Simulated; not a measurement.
**Ba(110) (Fm-3m bulk, the cell from a database of computed structures, not from a measurement, 5 atomic planes (those closer than 0.6 Å count as one), 9 Å): images, spectra and barriers**

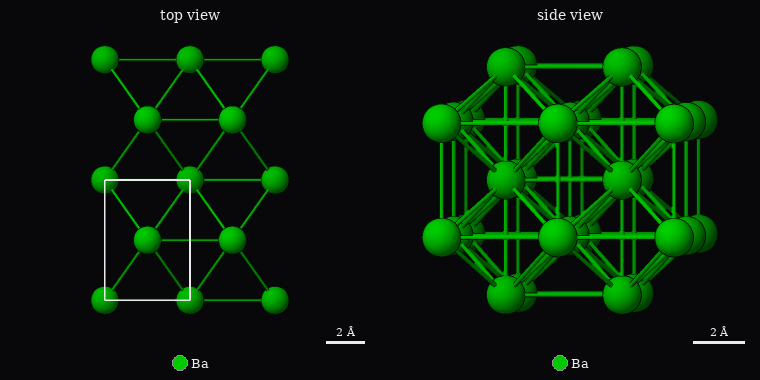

The relaxed structure from above and from the side.

Level of theory: DFT PBE, scalar-relativistic, plane waves, PAW. Cutoff 420 eV, 19 × 13 k-points, Gaussian smearing 0.1 eV, dipole correction. The slab is a cut without reconstruction beyond its cell, at the source's lattice constants, with its lower half held fixed and the rest relaxed. This isn't the element's usual bcc form. No spin polarisation. The run warns that the functional's potential is rough in the thin density of the vacuum, where the tip is; weak contrasts and barriers may feel it.

Model: Tersoff–Hamann, s-wave tip, no tip–sample forces. Bias windows are sharp sums over the levels of the k mesh.

```cif
data_structure
_symmetry_space_group_name_H-M 'P 1'
_symmetry_Int_Tables_number 1
_cell_length_a 4.5717
_cell_length_b 6.4653
_cell_length_c 27.1434
_cell_angle_alpha 90.000
_cell_angle_beta 90.000
_cell_angle_gamma 90.000
_cell_volume 802.29
loop_
_atom_site_label
_atom_site_type_symbol
_atom_site_fract_x
_atom_site_fract_y
_atom_site_fract_z
_atom_site_occupancy
Ba1 Ba 0.50000 0.50000 0.33157 1
Ba2 Ba 0.00000 0.00000 0.41579 1
Ba3 Ba 0.50000 0.50000 0.49747 1
Ba4 Ba 0.00000 0.00000 0.58061 1
Ba5 Ba 0.50000 0.50000 0.66080 1
```

## 1. One image

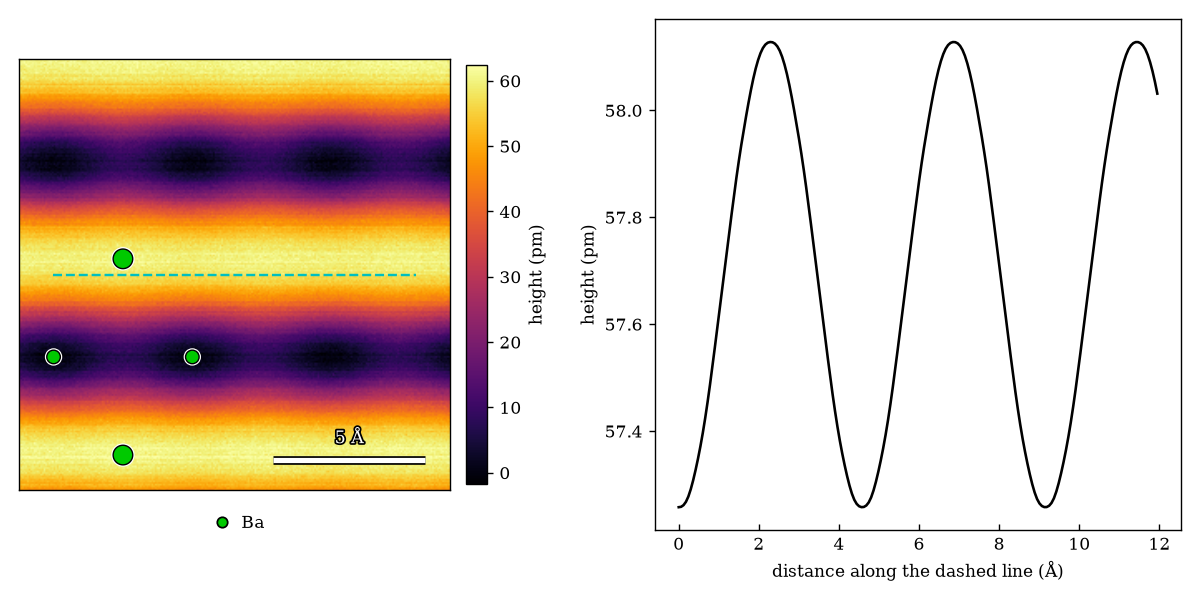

Constant-current image at a set point of 3.0 × 10⁻⁴ e/Å³ of this surface, sample bias −2.00 V. The atoms seen from above are drawn over one corner (deeper ones smaller). The right panel is the profile along the dashed line. Noise was added to mimic a scan.

Q: What lies under the maxima and minima of this image?

A: The brightest spots lie over the top Ba atoms; the darkest points are over the sites above the Ba atoms 2.2 Å below the top plane. The corrugation is 61 pm at a mean tip height of 4.0 Å.

## 2. Approach curves

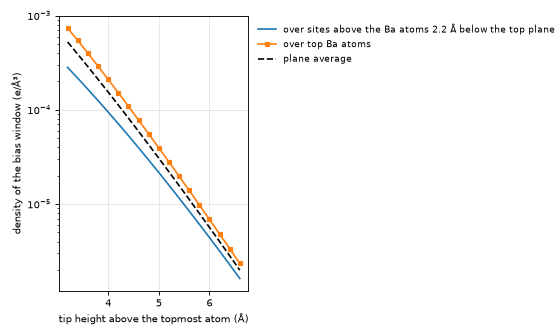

Approach curves over this surface at a sample bias of −0.50 V.

Q: How fast does the current decay, and what apparent barrier height does that imply?

A: Near 4 Å the plane average falls as exp(−1.57 z/Å), a factor of 4.8 per ångström, which gives an apparent barrier of 2.4 eV (0.952 eV Å² times the slope squared). The vacuum level lies 2.40 eV above zero bias. The curve is still bending at 4 Å, since the potential hasn't yet risen to the vacuum level: further out the slope reaches 1.74 per Å, an apparent barrier of 2.9 eV. That far value is above 2.40 eV. At 4 Å the 0.25 eV of states nearest the highest filled state carry 68 % of the density.

## 3. Barrier map

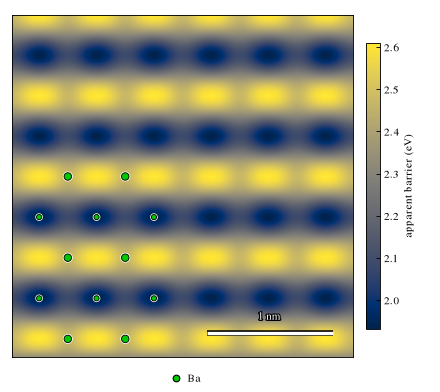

Map of the apparent barrier height, 0.952 eV Å² × (d ln I/dz)², 4.2 Å above this surface at −0.25 V; lighter colours are higher.

Q: Where is the apparent barrier highest and lowest, and over what range?

A: It is highest, 2.6 eV, over points 2.3 Å to the side of the top Ba atoms, and lowest, 1.9 eV, over the sites above the Ba atoms 2.2 Å below the top plane. The vacuum level lies 2.40 eV above zero bias.

## 4. Bias series

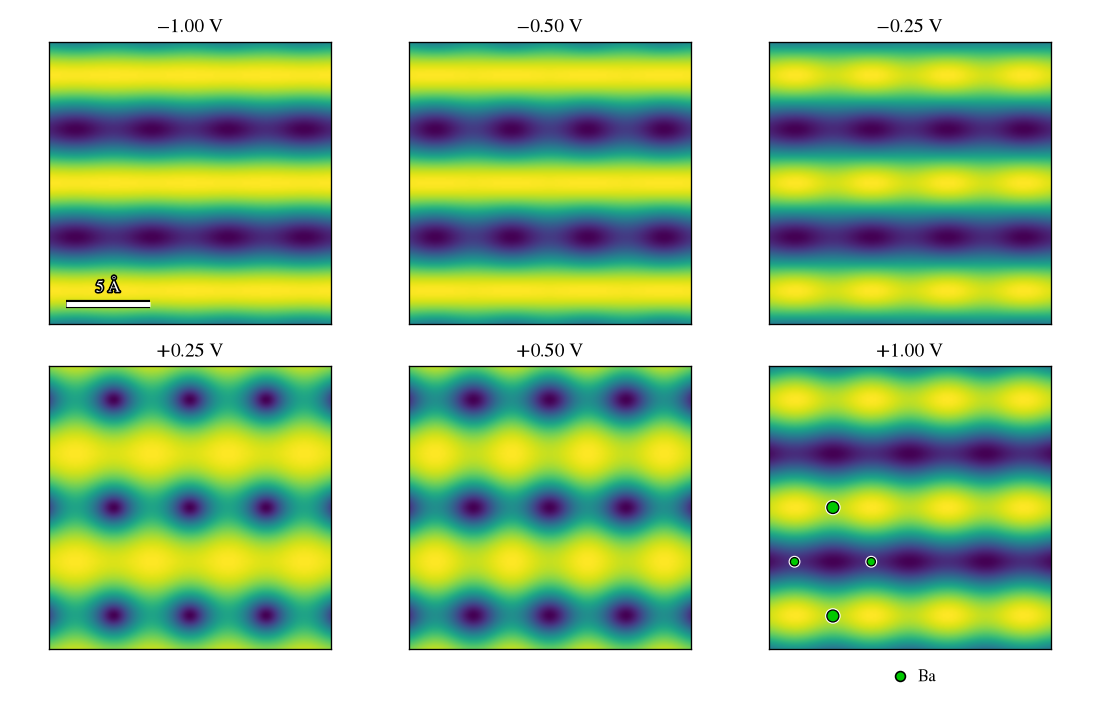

Constant-current images of this surface at 6 sample biases, each on its own colour scale; the last has the atoms seen from above drawn over one corner (deeper ones smaller).

Q: How do the images change with bias?

A:
```csv
bias,set point (e/Å³),corrugation,brightest over
−1.00 V,1.1 × 10⁻⁴,50 pm,top Ba atoms
−0.50 V,7.0 × 10⁻⁵,46 pm,points 2.3 Å to the side of the top Ba atoms and top Ba atoms
−0.25 V,4.8 × 10⁻⁵,42 pm,points 2.3 Å to the side of the top Ba atoms
+0.25 V,6.8 × 10⁻⁵,93 pm,sites above the Ba atoms 2.2 Å below the top plane
+0.50 V,1.6 × 10⁻⁴,54 pm,sites above the Ba atoms 2.2 Å below the top plane
+1.00 V,9.8 × 10⁻⁴,81 pm,points 2.3 Å to the side of the top Ba atoms
```

The slab has states at the Fermi level, so this model gives a current down to small biases. Its work function (top face) is 2.40 eV.

Timing: of two timed runs behind this (inputs of 5 atoms), the shorter took 90 s of wall time and the longer 11 min, on one thread of Arm Neoverse V2. Among them: PBE relaxation, 90 s. Launch command: `dft run input.yaml --threads 1 --pin off --max-ram 2211MiB --backend cpu --events-out ev --progress --plain --runs-dir out`. The hosts were shared, so the times are rough. The program was a development build.
